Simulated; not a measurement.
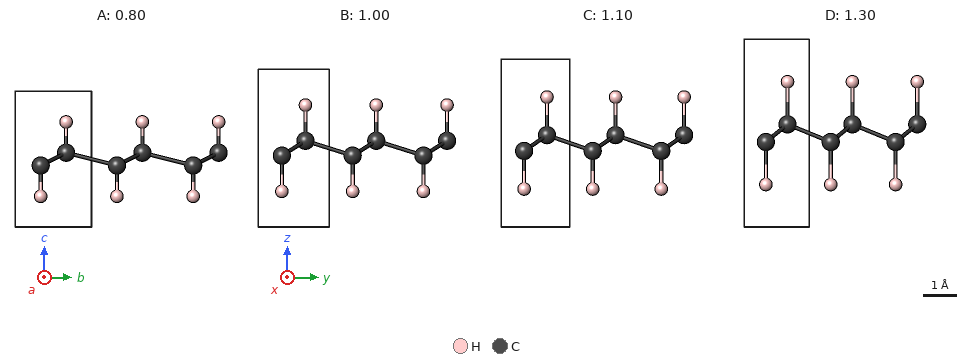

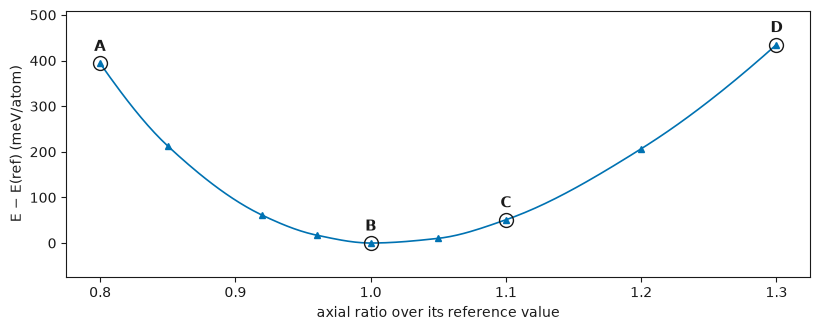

Energy scan for a crystal of HC (P-3m1), in which the ratio of the cell's length along z to its lengths across, counted as 1 for the reference, is changed at fixed volume (a c/a path), with the atoms kept at their fractional coordinates. x, y and z are the Cartesian axes of the input. The lettered frames are marked on the plot. A ball-and-stick model of the cell of the calculation, repeated 3 × 3 × 1 with one cell outlined, seen along the a axis.

These are results of an electronic-structure code, DFT PBEsol, scalar-relativistic, plane waves, PAW, not measurements. Set-up: plane-wave cutoff 420 eV; k-point mesh 12 × 12 × 6; occupations gaussian; smearing width 0.05 eV; no spin polarisation. Energies (free energies at the smearing named) are counted from the cell as listed in its source, which wasn't relaxed.

Q: What does the scan show?

A: The lowest computed point lies at the relative ratio 1.00 (0 meV/atom). At the ends of the scan the energy is 394 meV/atom (0.80) and 435 meV/atom (1.30). The distortion keeps the space group P-3m1. At the relative ratio 1.30 the cell of the drawing goes a 2.528 → 2.316 Å, b 2.528 → 2.316 Å, c 4.873 → 5.805 Å. The band gap on the mesh, 3.25 eV in the reference, closes at 1.30.

Timing: 9 of the runs behind this (PBEsol single point; inputs of 4 atoms) needed 0.65 to 0.7 s of wall time each (median 0.67 s), on one thread (processor not recorded). The program was a development build.
